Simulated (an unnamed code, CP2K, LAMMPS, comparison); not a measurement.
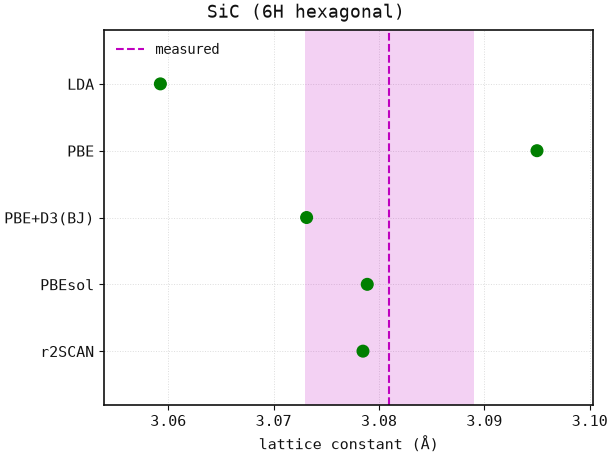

The picture above shows the lattice constant a (P6_3mc, standard setting) by several levels of theory beside the measured value for SiC (6H hexagonal), space group P6_3mc (No. 186). The band shows the stated uncertainty of the measurement.

Calculation (unnamed code): density functional and related methods for the ideal system with static nuclei, beside a published experiment.

measurement temperature 300 K.

The measurement: synchrotron powder XRD; unreacted SiC recovered after laser heating in water at about 42 GPa.

Settings: LDA: 420 eV, k mesh 12×12×2, own relaxed cell; PBE: 420 eV, k mesh 12×12×2, own relaxed cell; PBE+D3(BJ): 420 eV, k mesh 12×12×2, own relaxed cell; PBEsol: 420 eV, k mesh 12×12×2, own relaxed cell; r2SCAN: 500 eV, k mesh 12×12×2, own relaxed cell.

### What is the measured value?

The measured value is 3.081 ± 0.008 Å.

### Which level comes nearest, and how far is each from the measurement?

Within the uncertainty of the measurement: PBE+D3(BJ); PBEsol; r2SCAN. From nearest to farthest: PBEsol 3.079 (−0.1 %); r2SCAN 3.078 (−0.1 %); PBE+D3(BJ) 3.073 (−0.3 %); PBE 3.095 (+0.5 %); LDA 3.059 (−0.7 %) (values in Å).

Note: about the measurement: unreacted SiC in a mixed-phase sample recovered from 42 GPa and 1800 K; about the measurement and the calculation: same cell edge of the same 6H polytype, measured at 300 K against static nuclei; runs made as convergence tests (coarser mesh, lower cutoff, thinner slab) are left out here.

Notes kept with the whole set of runs made for this paper; some concern runs or levels that aren't shown here:
- Warning in the output of PBE, cutoff lowered to 240 eV probe on 6×6×2, PBE, cutoff lowered to 240 eV relax on 12×12×2, PBE, cutoff lowered to 240 eV tight on 12×12×2: Warning: basis.ecutwfc = 240 eV is below the records' recommended 420 eV, and the density's cutoff is lower with it unless basis.ecutrho_ratio is high enough to keep the records' density cutoff: compare with a run at a higher cutoff
- Levels with a program named in square brackets are cheap methods (force fields, semi-empirical and tight-binding models, small bases), run as shipped; force fields were fitted by their makers to measured properties of such substances, so their agreement is no prediction.
- The levels marked 'coarse k mesh' or 'cutoff lowered' are unconverged on purpose, to show what the saving costs.
- The runs used are flagged as follows: the cutoff lies below the one recommended for the datasets (PBE, cutoff lowered to 240 eV probe on 6×6×2, PBE, cutoff lowered to 240 eV relax on 12×12×2, PBE, cutoff lowered to 240 eV tight on 12×12×2).
- A check of the database entry that serves as start cell says: an axis about 0.5 % long against later determinations. It is no reference to that extent; relaxed levels don't depend on it.
- Finished on this crystal but giving none of the quantities compared: G0W0 on PBE, dielectric-dependent PBE0, r2SCANh.
- A G0W0 on PBE run 'gw' ended as timeout; a repeat with other settings finished and is the one used.
- A PBE, coarse k mesh run 'elastic' ended as refused; a repeat with other settings finished and is the one used.

The computed values:

```json
{"source": "LDA", "lattice constant (Å)": "3.059"}
{"source": "PBE", "lattice constant (Å)": "3.095"}
{"source": "PBE+D3(BJ)", "lattice constant (Å)": "3.073"}
{"source": "PBEsol", "lattice constant (Å)": "3.079"}
{"source": "r2SCAN", "lattice constant (Å)": "3.078"}
{"source": "measured", "lattice constant (Å)": "3.081"}
```

Run times (inputs of 12 atoms), wall time on various Arm Neoverse and Intel Xeon processors: PBE single point in the unnamed code (8 runs), 0.69 to 5.2 s each on 1 to 2 threads; r2SCAN single point in the unnamed code, 3.6 s on 4 threads; PBE cell relaxation in the unnamed code (5 runs), 10 to 79 s each on 1 to 4 threads; PBE+D3(BJ) cell relaxation in the unnamed code, 21 s on 4 threads; r2SCAN cell relaxation in the unnamed code, 41 s on 4 threads. The hosts were shared, so the times are rough. The unnamed code was a development build.
